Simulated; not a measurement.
Read the following structure.

```cif
data_structure
_symmetry_space_group_name_H-M 'P 1'
_symmetry_Int_Tables_number 1
_cell_length_a 5.9301
_cell_length_b 5.9301
_cell_length_c 5.9301
_cell_angle_alpha 90.572
_cell_angle_beta 90.572
_cell_angle_gamma 90.572
_cell_volume 208.51
loop_
_atom_site_label
_atom_site_type_symbol
_atom_site_fract_x
_atom_site_fract_y
_atom_site_fract_z
_atom_site_occupancy
S1 S 0.50000 0.00000 0.00000 1
S2 S 0.00000 0.50000 0.00000 1
S3 S 0.00000 0.00000 0.50000 1
Pb1 Pb 0.00000 0.00000 0.00000 1
S4 S 0.50000 0.50000 0.50000 1
Pb2 Pb 0.50000 0.50000 0.00000 1
Pb3 Pb 0.50000 0.00000 0.50000 1
Pb4 Pb 0.00000 0.50000 0.50000 1
```

What crystal do these data define?

The structure is one of PbS. Strictly the space group is R-3m (No. 166, within 0.01 Å). It is a distorted form of a face-centred cubic structure, space group Fm-3m (No. 225) within 0.25 Å: rock salt (NaCl type). The cell comprises 4 formula units: 4 Pb, 4 S. S bonds to six Pb in an octahedral arrangement at 2.97 Å. The Pb atoms are each bonded to six S in an octahedral arrangement at 2.97 Å. The bonds build a three-dimensional framework.

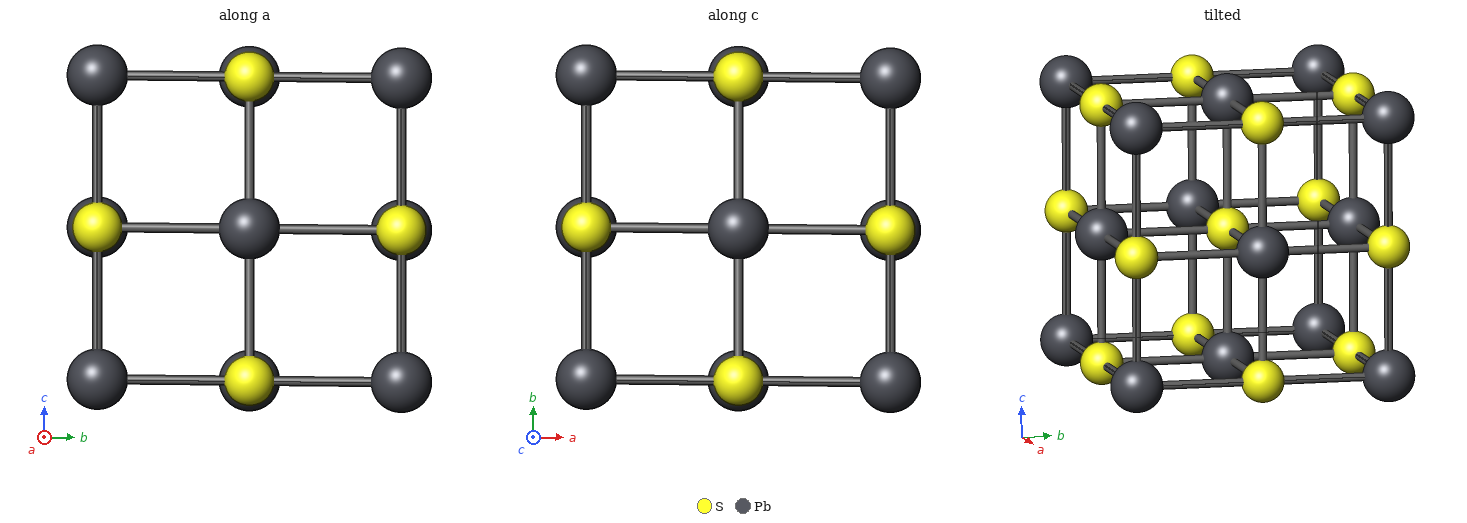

Ball-and-stick representation of a periodic structure, projected along the a axis, along the c axis and slightly off an axis. The wireframe shows the drawn cell (a repeat of the simulation cell). Colours: lead dark grey, sulfur yellow.

Its origin is a structure as deposited in the Crystallography Open Database. The cell was then strained or its atoms displaced on purpose. It was run through an electronic-structure code as a DFT input.

The run behind this (2 atoms in its input) took 5.3 s of wall time on one thread of Arm Neoverse V1, with a peak memory of 0.39 GiB. Command: `dft run input.yaml --threads 1 --pin off --max-ram 3072MiB --backend cpu --events-out ev --progress --plain --runs-dir out`. The host was shared with other jobs. The program was a development build.
